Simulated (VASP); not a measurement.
## Bi$_{2}$Se$_{3}$: band-structure run (part 2 of 2)

The same run, continued: Bi$_{2}$Se$_{3}$ (R-3m, 5 atoms in the cell); Kohn-Sham DFT of a periodic cell, PBE, VASP PAW PBE potentials, minimal (VASP 6.6.1); cutoff 500 eV, 8×8×8 k-mesh, fermi-dirac of 0.05 eV. The structure derives from an entry of the Crystallography Open Database. The run did not end well.

Geometry of the input (Å; fractional positions):
```
2.0715  1.1960  9.5453
-2.0715  1.1960  9.5453
0.0000  -2.3920  9.5453
Bi 0.5992  0.5992  0.5992
Bi 0.4008  0.4008  0.4008
Se 0.7883  0.7883  0.7883
Se 0.2117  0.2117  0.2117
Se 0.0000  0.0000  0.0000
```

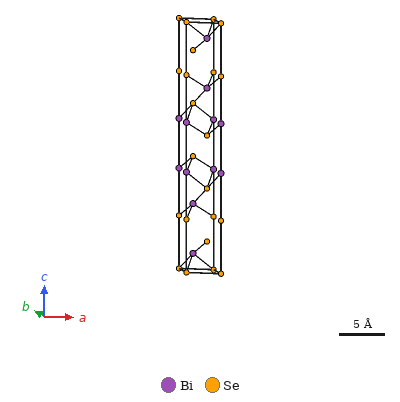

The structure as given in the input (ball-and-stick view of the cell 3 times as large as that of the calculation, set on its symmetry axes, seen slightly off an axis).

### Parts of OUTCAR, continued
```
   k-points           NKPTS =     65   k-points in BZ     NKDIM =     65   number of bands    NBANDS=     22
   number of dos      NEDOS =    301   number of ions     NIONS =      5
   total plane-waves  NPLWV = 373248
   dimension x,y,z NGX =    72 NGY =   72 NGZ =   72
   dimension x,y,z NGXF=   144 NGYF=  144 NGZF=  144
   ions per type =               2   3
   NGX,Y,Z   is equivalent  to a cutoff of  12.16, 12.16, 12.16 a.u.
   NGXF,Y,Z  is equivalent  to a cutoff of  24.33, 24.33, 24.33 a.u.
 SYSTEM =  unknown system
   PREC   = accura    normal or accurate (medium, high low for compatibility)
   ISTART =      0    job   : 0-new  1-cont  2-samecut
   ICHARG =      2    charge: 1-file 2-atom 10-const
   ISPIN  =      1    spin polarized calculation?
   LNONCOLLINEAR =      F non collinear calculations
   LSORBIT =      F    spin-orbit coupling
   LASPH  =      T    aspherical Exc in radial PAW
   ENCUT  =  500.0 eV  36.75 Ry    6.06 a.u.  17.94 17.94 17.94*2*pi/ulx,y,z
   NELM   =     60;   NELMIN=  2; NELMDL= -5     # of ELM steps
   EDIFF  = 0.1E-06   stopping-criterion for ELM
   LREAL  =      F    real-space projection
   EDIFFG = 0.1E-05   stopping-criterion for IOM
   NSW    =      0    number of steps for IOM
   IBRION =     -1    ionic relax: 0-MD 1-quasi-New 2-CG
   NFREE  =      0    steps in history (QN), initial steepest desc. (CG)
   ISIF   =      2    stress and relaxation
   ISYM   =      2    0-nonsym 1-usesym 2-fastsym
   POTIM  = 0.5000    time-step for ionic-motion
   TEBEG  =    0.0;   TEEND  =   0.0 temperature during run
   PSTRESS=    0.0 pullay stress
   NELECT =      28.0000    total number of electrons
   NUPDOWN=      -1.0000    fix difference up-down
   EMIN   =  10.00;   EMAX   =-10.00  energy-range for DOS
   EFERMI =   0.00;   METHOD = LEGACY
   ISMEAR =    -1;   SIGMA  =   0.05  broadening in eV -4-tet -1-fermi 0-gaus
   EFERMI_NEDOS =   21; number of points for ismear=-14 and -15
   IALGO  =     38    algorithm
   IMIX   =      4    mixing-type and parameters
     AMIX     =   0.40;   BMIX     =  1.00
     AMIX_MAG =   1.60;   BMIX_MAG =  1.00
  volume/ion in A,a.u.               =      28.38       191.50
  Fermi-wavevector in a.u.,A,eV,Ry     =   0.953111  1.801119 12.359821  0.908421
  Thomas-Fermi vector in A             =   2.081736
   LORBIT       =      0    0 simple, 1 ext, 2 COOP (PROOUT), +10 PAW based schemes
   GGA     = PE    functional components
   LHFCALC =     F    Hartree Fock is set to
   AEXX    =    0.0000 exact exchange contribution
   IVDW    =     0    specifies the selected vdW correction
   LEPSILON=     F    determine dielectric tensor
   LRPA    =     F    only Hartree local field effects (RPA)
 non-spin polarized calculation
  energy-cutoff  :      500.00
  volume of cell :      141.89
 maximum number of plane-waves:      3627
   NGX = 35   NGY = 35   NGZ = 35

 number of electron      28.0000000 magnetization

 Free energy of the ion-electron system (eV)
  ---------------------------------------------------
  ext. energy  EPLUGINS =         0.00000000
  ---------------------------------------------------
  free energy    TOTEN  =       -20.15361898 eV

  energy without entropy =      -20.15340328  energy(sigma->0) =      -20.15351113

 E-fermi :   4.5327     XC(G=0):  -9.4208     alpha+bet : -9.5197

 val. band max:        4.4248408848   @ k =   0.0000   0.0000   0.0000
 cond. band min:       4.6364850097   @ k =   0.0000   0.0000   0.0000
 fundamental gap:      0.2116441249
 Fermi energy:         4.5327332620

 k-point     1 :       0.0000    0.0000    0.0000
  band No.  band energies     occupation
      1     -10.0213      2.00000
      2      -9.2981      2.00000
      3      -8.4140      2.00000
      4      -5.0992      2.00000
      5      -4.3393      2.00000
      6       2.2328      2.00000
      7       2.3050      2.00000
      8       2.5459      2.00000
      9       2.5459      2.00000
     10       2.5464      2.00000
     11       2.5464      2.00000
     12       3.2068      2.00000
     13       3.2068      2.00000
     14       4.4248      1.79280
     15       4.6365      0.22309
     16       5.8171      0.00000
     17       5.8171      0.00000
     18       6.5471      0.00000
     19       7.1378      0.00000
     20       7.1378      0.00000
     21      10.2211      0.00000
     22      11.3620      0.00000

 k-point     2 :       0.1250    0.0000   -0.0000
  band No.  band energies     occupation
      1      -9.8792      2.00000
      2      -9.1786      2.00000
      3      -8.3359      2.00000
      4      -5.1939      2.00000
      5      -4.5026      2.00000
      6       1.3825      2.00000
      7       1.4693      2.00000
      8       2.0485      2.00000
      9       2.1380      2.00000
     10       2.6370      2.00000
     11       3.0582      2.00000
     12       3.0767      2.00000
     13       3.4410      2.00000
     14       3.7100      2.00000
     15       5.5471      0.00000
     16       6.2024      0.00000
     17       6.2860      0.00000
     18       6.5532      0.00000
     19       7.1306      0.00000
     20       7.3932      0.00000
     21       9.8703      0.00000
     22      10.4543      0.00000

 k-point     3 :       0.2500    0.0000   -0.0000
  band No.  band energies     occupation
      1      -9.4673      2.00000
      2      -8.8530      2.00000
      3      -8.1361      2.00000
      4      -5.5414      2.00000
      5      -4.9569      2.00000
      6       0.2812      2.00000
      7       0.7941      2.00000
      8       1.2678      2.00000
      9       1.5567      2.00000
     10       2.0449      2.00000
     11       2.5802      2.00000
     12       3.1700      2.00000
     13       3.2715      2.00000
     14       3.8956      1.99999
     15       5.6230      0.00000
     16       6.3678      0.00000
     17       6.6088      0.00000
     18       7.1867      0.00000
     19       7.5886      0.00000
     20       8.4953      0.00000
     21       9.0013      0.00000
     22      10.6325      0.00000

 k-point     4 :       0.3750   -0.0000   -0.0000
  band No.  band energies     occupation
      1      -8.8440      2.00000
      2      -8.4554      2.00000
      3      -7.9550      2.00000
      4      -6.0907      2.00000
      5      -5.5534      2.00000
      6      -0.6666      2.00000
      7       0.6924      2.00000
      8       1.0245      2.00000
      9       1.2203      2.00000
     10       1.5671      2.00000
     11       1.7821      2.00000
     12       2.7218      2.00000
     13       3.1873      2.00000
     14       3.8561      2.00000
     15       5.3745      0.00000
     16       6.4385      0.00000
     17       6.9990      0.00000
     18       7.4953      0.00000
     19       8.3141      0.00000
     20       8.6132      0.00000
     21       8.9094      0.00000
     22      10.7329      0.00000

 k-point     5 :       0.5000    0.0000   -0.0000
  band No.  band energies     occupation
      1      -8.2982      2.00000
      2      -8.1890      2.00000
      3      -8.1524      2.00000
      4      -6.3118      2.00000
      5      -5.9437      2.00000
      6      -1.0134      2.00000
      7       0.8958      2.00000
      8       0.9724      2.00000
      9       1.1047      2.00000
     10       1.3927      2.00000
     11       1.4275      2.00000
     12       2.2694      2.00000
     13       3.1807      2.00000
     14       3.8661      2.00000
     15       5.2578      0.00000
     16       6.3494      0.00000
     17       7.3806      0.00000
     18       7.5724      0.00000
     19       8.4994      0.00000
     20       8.5854      0.00000
     21       8.6864      0.00000
     22      10.5478      0.00000

 [... the levels of 18 k-points are left out ...]

 k-point    24 :       0.3750    0.1250    0.1250
  band No.  band energies     occupation
      1      -9.4329      2.00000
      2      -8.9453      2.00000
      3      -8.0550      2.00000
      4      -5.6177      2.00000
      5      -4.9033      2.00000
      6       0.3672      2.00000
      7       0.6350      2.00000
      8       1.3674      2.00000
      9       1.6310      2.00000
     10       1.9128      2.00000
     11       2.3976      2.00000
     12       3.2633      2.00000
     13       3.4221      2.00000
     14       4.0732      1.99980
     15       5.3775      0.00000
     16       6.3879      0.00000
     17       6.4461      0.00000
     18       7.2366      0.00000
     19       7.7378      0.00000
     20       8.4633      0.00000
     21       9.0765      0.00000
     22      10.7072      0.00000

 [... further k-points ...]

------------------------ aborting loop because EDIFF is reached ----------------------------------------

  FORCE on cell =-STRESS in cart. coord.  units (eV):
  Direction    XX          YY          ZZ          XY          YZ          ZX
  --------------------------------------------------------------------------------------
  -------------------------------------------------------------------------------------
  Total        2.2524027      2.2524027      2.2664144      0.0000000     -0.0000000      0.0000000
  in kB       25.4334351     25.4334351     25.5916511      0.0000000     -0.0000000      0.0000000
  external PRESSURE =      25.4861738 kB  Pullay stress =       0.0000000 kB

 VOLUME and BASIS-vectors are now :
 -----------------------------------------------------------------------------
  energy-cutoff  :      500.00
  volume of cell :      141.89
      direct lattice vectors                 reciprocal lattice vectors
     2.071500000  1.195981083  9.545333333     0.241370987  0.139355604  0.034921078
    -2.071500000  1.195981083  9.545333333    -0.241370987  0.139355604  0.034921078
     0.000000000 -2.391962165  9.545333333     0.000000000 -0.278711209  0.034921078

 POSITION                                       TOTAL-FORCE (eV/Angst)
 -----------------------------------------------------------------------------------
      0.00000     -0.00000     17.15869         0.000000     -0.000000      0.193628
      0.00000     -0.00000     11.47731         0.000000      0.000000     -0.193628
      0.00000     -0.00000     22.57376         0.000000     -0.000000      0.178806
      0.00000     -0.00000      6.06224         0.000000      0.000000     -0.178806
      0.00000      0.00000      0.00000         0.000000      0.000000     -0.000000
 -----------------------------------------------------------------------------------
    total drift:                                0.000000      0.000000     -0.000000

  FREE ENERGIE OF THE ION-ELECTRON SYSTEM (eV)
  ---------------------------------------------------
  free  energy   TOTEN  =       -20.1536189790 eV

  energy  without entropy=      -20.1534032804  energy(sigma->0) =      -20.15351113
```

### Outcome

- outcome: stopped at the time limit
- space group (tolerance 0.01 Å): R-3m (166)

### What went wrong

The run was cut off by its time limit, so the output is incomplete.

Hardware used: one MPI rank of Intel Xeon Platinum 8488C (Sapphire Rapids).
